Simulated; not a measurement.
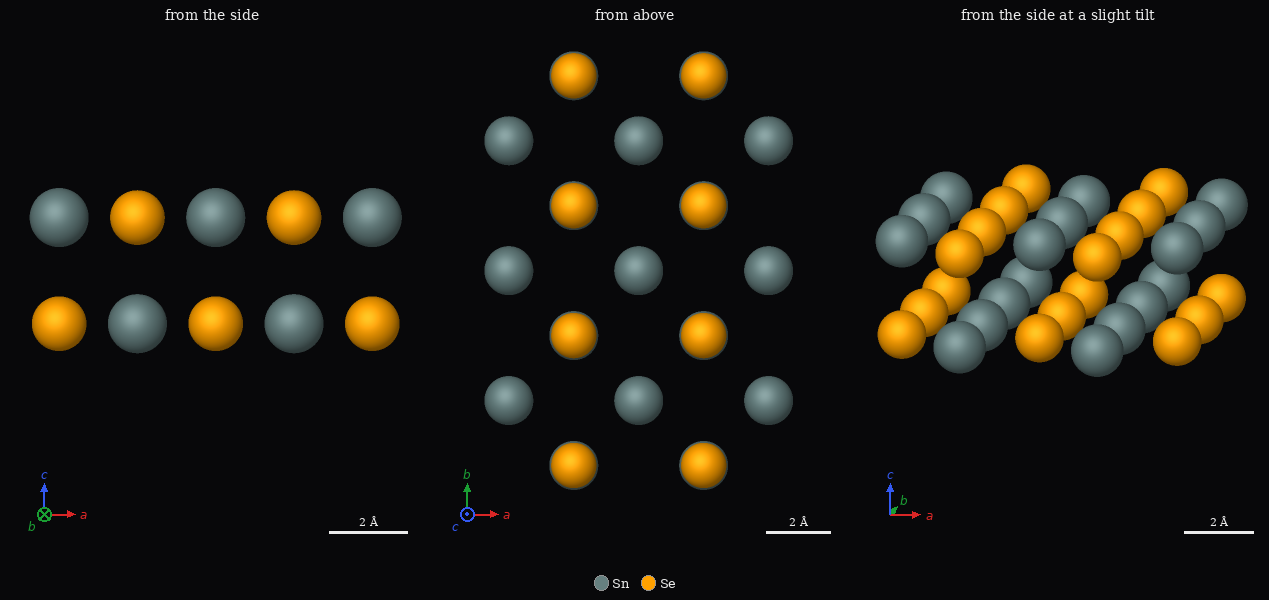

A spheres-only picture of a periodic sheet, seen from the side, from above and from the side at a slight tilt. The surface normal points up in side views; the vacuum is left out. 2×3 cells are drawn in the plane, with atoms at the edges repeated.

The cell holds 2 Sn, 2 Se.

Question: What is exposed at the top and at the bottom?

Answer: The top face ends in Se and Sn, the bottom face in Se and Sn. The two faces are alike.

Question: Read the thickness off the scale bar.

Answer: About 2.8 Å from the lowest to the highest atom.

Question: What is the stacking of atomic planes, top to bottom?

Answer: Two planes: SnSe / SnSe.

The structure was taken from a structure listed in the Materials Project. The cell was then strained or its atoms displaced on purpose. It went into a calculation with the program.

The LDA single point behind this (4 atoms in its input) took 8.5 s (wall time) on 2 threads of Intel Xeon at 2.7 GHz, with a peak memory of 0.54 GiB. The host was shared with other jobs. The program was a development build.
